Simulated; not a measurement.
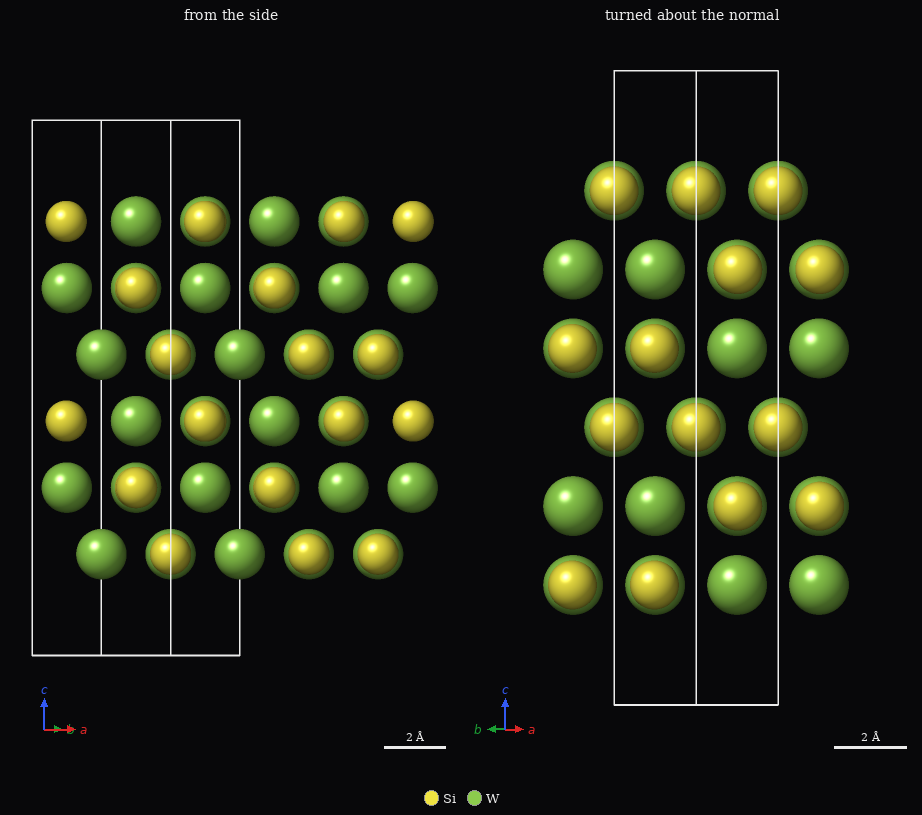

A spheres-only picture of a periodic slab, seen from the side and turned about the normal. The surface normal points up in side views; the box is the simulation cell. 2×2 cells are drawn in the plane, with atoms at the edges repeated.

The cell holds 12 Si, 6 W.

Q: With which atoms do the two faces end?

A: The top face ends in Si and W, the bottom face in Si and W. The two faces are alike.

Q: How far apart are the outermost atoms along the normal?

A: About 11 Å from the lowest to the highest atom, with about 7 Å of vacuum to the next image.

Q: Write the layer sequence, upper face first.

A: Six planes: Si2W / Si2W / Si2W / Si2W / Si2W / Si2W.

It goes back to a structure listed in the Materials Project. The crystal was then opened or pressed together across a cut. It went into a calculation with the program.

At this level of theory the run's own cell isn't at rest (forces up to 2.5 eV/Å), so its distances can differ from those at equilibrium, the more so the softer the solid.

The PBEsol single point behind this (18 atoms in its input) took 31 s (wall time) on 2 threads of AMD EPYC 9R45 (Zen 5), with a peak memory of 1.4 GiB. The host was shared, so the time is rough. The program was a development build.
